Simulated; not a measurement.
# Calculations on HfO2

## 1. Relaxation

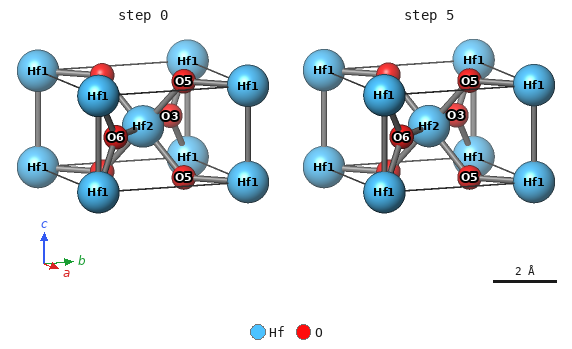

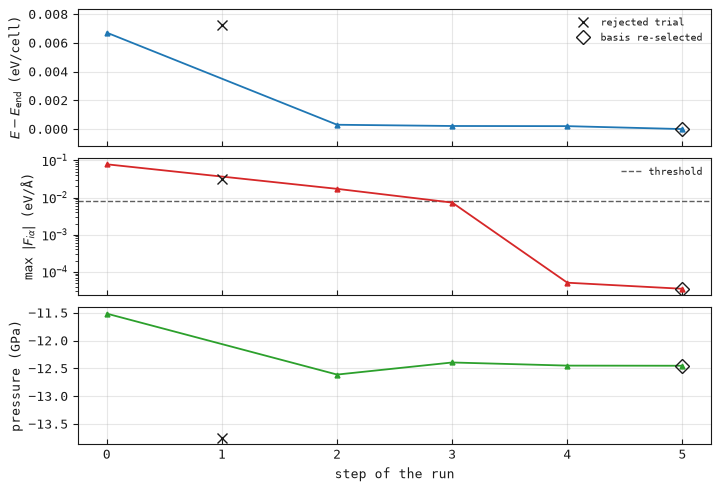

First and last geometry of a relaxation of a crystal of HfO₂ (set up in P4_2/mnm), with the history of the run. Style: ball-and-stick. Shown: the cell of the calculation, slightly off an axis.

Case: biaxial strain in the a-b plane of +6.0 %; c and atoms relaxed.

These are results of DFT r2SCAN, scalar-relativistic, plane waves, PAW, not measurements. (plane-wave cutoff 500 eV; k-point mesh 6 × 6 × 8; occupations gaussian; smearing width 0.02 eV; no spin polarisation; cell relaxed at fixed a, b, gamma; force threshold 0.008 eV/Å; at most 40 steps)

What do the curves and the structures tell?

Answer. It converged. The energy falls by 6.7 meV per cell of the calculation in 3 accepted moves (5 points after the start). The largest force component goes from 0.078 to under 0.0001 eV/Å. The pressure goes from −11.51 to −12.45 GPa. The line search rejected the trial step at point 1 of the run, counted from 0. At 1 point the geometry stayed and the basis and grid were re-selected for the new cell (energy shift of 0.2 meV per cell of the calculation at most each time). The largest moves relative to the cell, 0.010 Å, are those of O atoms. Hf stays in place. Cell: a = b unchanged at 5.128 Å, c 3.104 → 3.125 Å (+0.7 %). Volume +0.7 %. Among the contacts that change: Hf–Hf 3.104 → 3.125 Å, Hf–O 2.215 → 2.225 Å. The space group stays P4_2/mnm (No. 136).

## 2. Relaxation

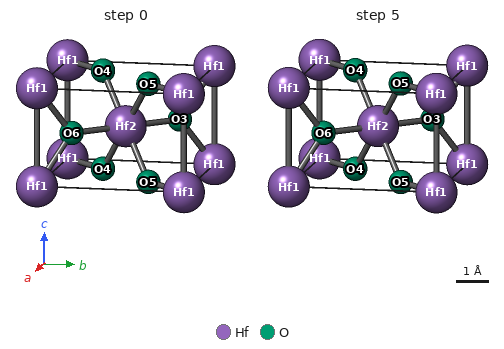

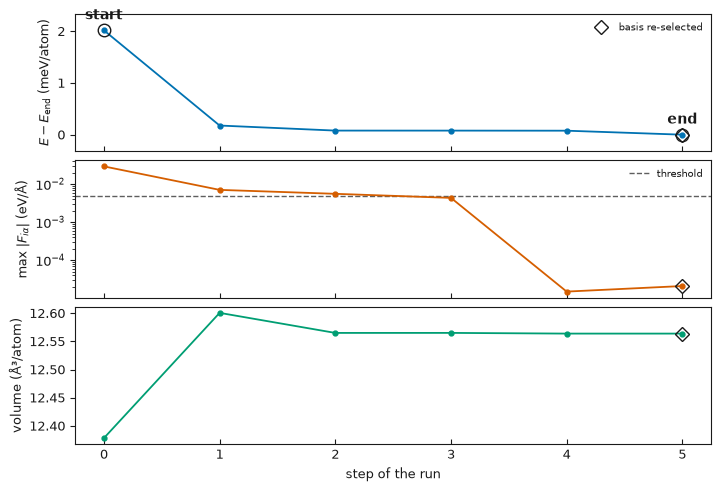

First and last geometry of a relaxation of crystalline HfO2 (set up in P4_2/mnm), with the history of the run. The picture is a ball-and-stick view of the cell of the calculation, seen slightly off an axis.

All numbers below come from DFT r2SCAN, scalar-relativistic, plane waves, PAW. Set-up: plane-wave cutoff 500 eV; k-point mesh 6 × 6 × 8; occupations gaussian; smearing width 0.02 eV; no spin polarisation; cell and atoms relaxed; force threshold 0.005 eV/Å; at most 80 steps.

Did the run converge, and what did it change?

It converged. The atoms keep their places relative to the cell (all moves are under 0.005 Å). The volume changes by +1.5 %, with a = b 4.814 → 4.838 Å (+0.5 %), c 3.205 → 3.220 Å (+0.5 %). Near-neighbour distances that change, for instance: Hf1–Hf1 3.205 → 3.220 Å, Hf1–O3 2.081 → 2.091 Å. The space group stays P4_2/mnm (No. 136). After 4 accepted moves (5 points after the start) the energy has fallen by 2.0 meV per atom. The largest force component goes from 0.029 to under 0.0001 eV/Å. Pressure: 3.56 GPa at the start and 0.00 GPa at the end. The SCF was repeated once at an unchanged geometry on a basis and grid sized afresh for the cell, which shifted the energy by 0.1 meV per atom at most.

## 3. A change

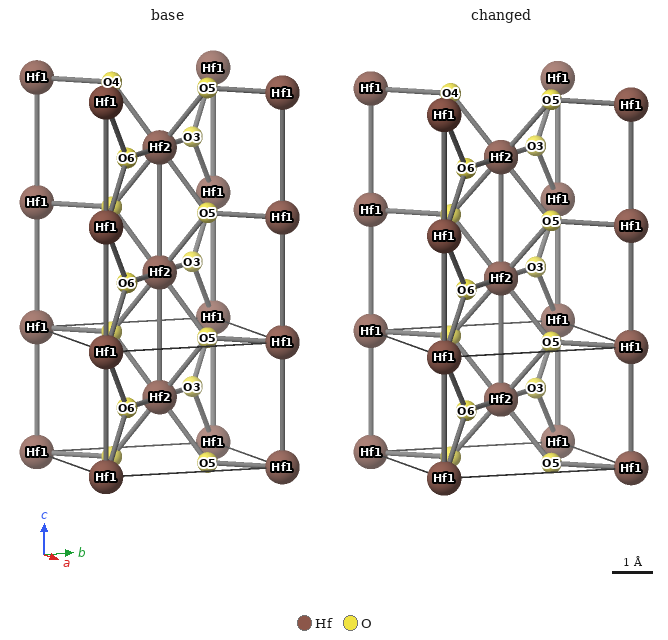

Left: a crystal of HfO₂ (set up in P4_2/mnm). Right: the same structure after one change, at the same scale. Style: ball-and-stick. Shown: the cell of the calculation, repeated 1 × 1 × 3 with one cell outlined, slightly off an axis.

Method: DFT r2SCAN, scalar-relativistic, plane waves, PAW. (plane-wave cutoff 500 eV; k-point mesh 6 × 6 × 8; occupations gaussian; smearing width 0.02 eV; no spin polarisation)

What was changed?

Answer. Biaxial strain in the a–b plane, +6.0 %, is applied. The c axis and the atoms are relaxed.

And its effect?

Answer. It costs 97.6 meV per atom. Pressure: 0.0 GPa before, −12.5 GPa after. The principal stresses (compression positive) are 0.0 GPa along c and −18.7 GPa across it. The drawn cell changes as follows: a = b 4.838 → 5.128 Å (+6.0 %), c 3.220 → 3.125 Å (−3.0 %); the volume changes by +9.0 %. The largest moves relative to the cell, 0.012 Å, are those of O3, O4, O5 and O6. O5 goes along [−1 −1 0]. Hf stays in place. Among the bonded contacts that change: Hf–O 2.090 → 2.099 to 2.225 Å, Hf–Hf 3.220 → 3.125 Å. The space group stays P4_2/mnm (No. 136).

## 4. Series

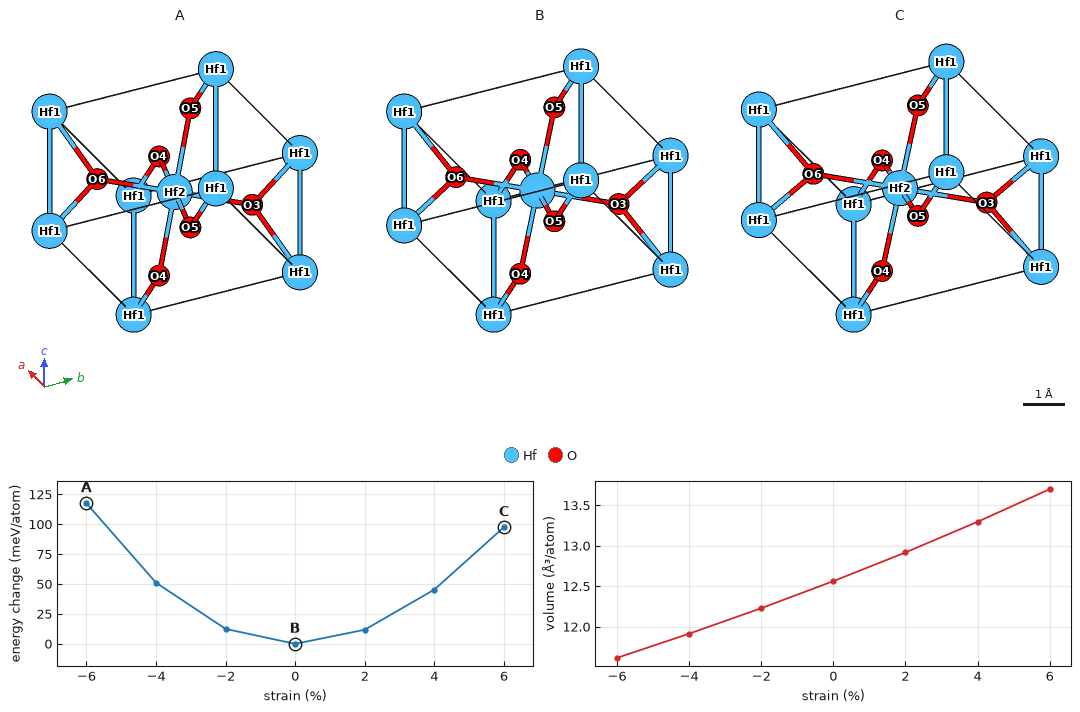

Members of a series of calculations on solid HfO$_{2}$ (set up in P4_2/mnm), marked on the first curve. A ball-and-stick model of the cell of the calculation, seen from a free direction.

Level of theory: DFT r2SCAN, scalar-relativistic, plane waves, PAW. (plane-wave cutoff 500 eV; k-point mesh 6 × 6 × 8; occupations gaussian; smearing width 0.02 eV; no spin polarisation)

Describe the series.

Biaxial strain in the a–b plane, c and atoms relaxed. A (strain −6.0 %): energy change 118 meV/atom, volume 11.62 Å³ per atom. B (strain 0.0 %): energy change 0.0 meV/atom, volume 12.56 Å³ per atom. C (strain 6.0 %): energy change 97.6 meV/atom, volume 13.70 Å³ per atom. The rest compares A with C. The volume changes by +17.9 %, with a = b 4.548 → 5.128 Å (+12.8 %), c 3.370 → 3.125 Å (−7.3 %). Near-neighbour distances before and after: Hf–Hf 3.370 → 3.125 Å, Hf–O 1.991 → 2.225 Å, Hf–O 2.083 → 2.099 Å.

Wall time of the runs with 6 atoms in the input, where recorded: r2SCAN single point, 9.1 s on one thread; r2SCAN cell relaxation (7 runs), 70 s to 3.9 min each on 1 to 2 threads. They ran on various Arm Neoverse and Intel Xeon processors. Launch command of the longest: `dft run input.yaml --threads 1 --pin off --max-ram 2560MiB --backend cpu --events-out ev --progress --plain --runs-dir out`. Each time covers all that its run computed. The hosts were shared, so the times are rough. The program was a development build.
